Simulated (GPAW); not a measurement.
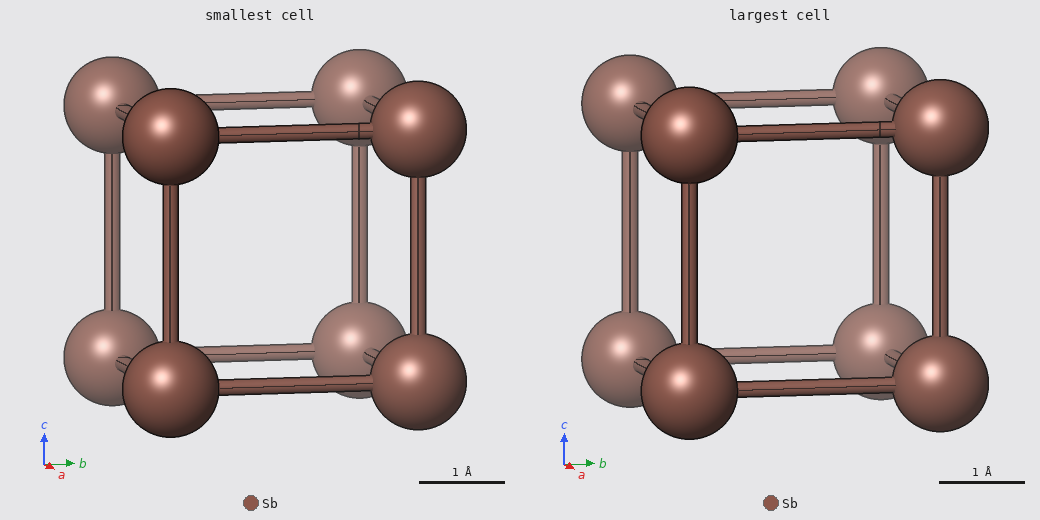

Sb, simple cubic (α-Po type), space group Pm-3m (No. 221), relaxed (cell and atoms, zero pressure) with five choices of dispersion term on top of PBEsol; the smallest and the largest of the relaxed conventional cells are drawn to one scale (sticks follow a distance rule). The start was a structure as deposited in the Crystallography Open Database. This isn't the form of Sb at room conditions, which is rhombohedral.

Alike in all runs: GPAW 26.7.0; functional PBEsol; potentials PAW data sets generated in the run's folder for this functional; cutoff 600 eV; k mesh 8 × 8 × 8 on the run's cell of 1 atom; occupations fermi-dirac, width 0.05 eV; no spin polarisation; no spin-orbit coupling. All runs are metallic.

| level | volume (Å³/atom) | a (Å) |
| --- | --- | --- |
| D4 | 28.05 | 3.039 |
| D3(BJ) | 27.60 | 3.022 |
| D3 | 28.35 | 3.049 |
| none | 28.75 | 3.064 |
| D3(BJ)-ATM | ? | ? |

Fill in the row of D3(BJ)-ATM.

Volume 27.72 Å³/atom; a 3.026 Å. That is between D3(BJ) and D4 in volume.

Order the levels by the relaxed volume, smallest first.

D3(BJ) (27.60 Å³/atom), D3(BJ)-ATM (27.72 Å³/atom), D4 (28.05 Å³/atom), D3 (28.35 Å³/atom), none (28.75 Å³/atom). Rows within a few tenths of a per cent can't be told apart.

Caveat: later steps reuse the first step's grids; the relaxed volumes lie -13 to -9 % from the starting cell; pairwise dispersion terms can overbind metals strongly.

Run times: 5 timed runs behind this took 18 to 20 s of wall time each (median 19 s), on one thread of AMD EPYC 9R45 (Zen 5). Of these: PBEsol cell relaxation, 18 s; PBEsol+D3 cell relaxation, 18 s; PBEsol+D3(BJ) cell relaxation, 19 s; PBEsol+D4 cell relaxation, 19 s. The times give a sense of scale, and aren't a controlled comparison. The hosts were shared with other jobs.
